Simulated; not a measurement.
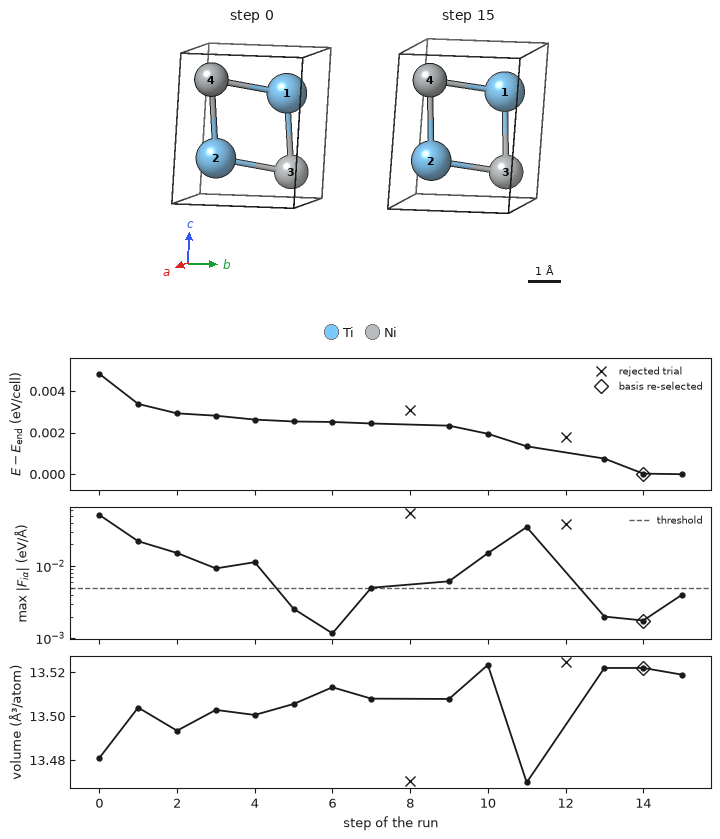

First and last geometry of a relaxation of crystalline TiNi (set up in P2_1/m), with the history of the run. A ball-and-stick model of the cell of the calculation, seen slightly off an axis.

The calculation used DFT r2SCAN, scalar-relativistic, plane waves, PAW.

Input
```yaml
crystal:
  lattice:
    - [2.8882740436, 0.0, -0.0844588953]
    - [0.0, 4.0135675891, 0.0]
    - [-0.7935319289, 0.0, 4.6749230215]
  atoms:
    - { symbol: Ti, position: [0.3911632552, 0.75, 0.7157066534] }
    - { symbol: Ti, position: [0.6088367448, 0.25, 0.2842933466] }
    - { symbol: Ni, position: [0.0588653091, 0.75, 0.171439775] }
    - { symbol: Ni, position: [0.9411346909, 0.25, 0.828560225] }
basis:
  ecutwfc: 500
kpoints:
  mp_grid: { grid: [14, 10, 10] }
hamiltonian:
  xc: r2scan
scf:
  occupations: { method: gaussian, width: 0.1 }
output:
  forces: true
  stress: true
  eigenvalues: true
relax:
  adjacent_minimum: "off"
  f_tol: 0.005
  max_steps: 80
  cell: { stress_tol: 0.05 }
```

Command:
```bash
dft run input.yaml --threads 1 --pin off --max-ram 2560MiB --backend cpu --events-out ev --progress --plain --runs-dir out
```

> What do the curves and the structures tell?

The run was cut off at its time limit before the relaxation converged, so the last structure is only a point on the way. The largest moves relative to the cell, 0.098 Å, are those of Ti1 and Ti2. Ti1 goes along −a. By element the largest moves are Ti 0.098 Å, Ni 0.079 Å. The drawn cell changes as follows: a 2.890 → 2.905 Å (+0.5 %), b 4.014 → 3.973 Å (−1.0 %), c 4.742 → 4.907 Å (+3.5 %), β 101.3° → 107.3°; the volume changes by +0.3 %. Near-neighbour distances that change, for instance: Ti1–Ti2 3.392 → 3.182 Å, Ti1–Ti2 (another image) 3.019 → 3.186 Å, Ti1–Ni3 2.531 → 2.579 Å, Ti1–Ni4 2.551 → 2.518 Å. The space group (tolerance 0.01 Å) goes from P2_1/m (No. 11) to Cmcm (No. 63). The energy falls by 4.8 meV per cell of the calculation in 12 accepted moves (15 points after the start). Largest force component: 0.052 eV/Å at the start, 0.004 eV/Å at the end. Pressure: −0.10 GPa at the start and 0.02 GPa at the end. The line search rejected the trial steps at points 8, 12 of the run, counted from 0. At 1 point the geometry stayed and the basis and grid were re-selected for the new cell (energy shift of 0.7 meV per cell of the calculation at most each time). The run took 28 min on 1 thread of Arm Neoverse V2, on a shared host, peak memory 1.1 GiB.

Limits of the set-up: an element that often carries a moment was run without spin polarisation.
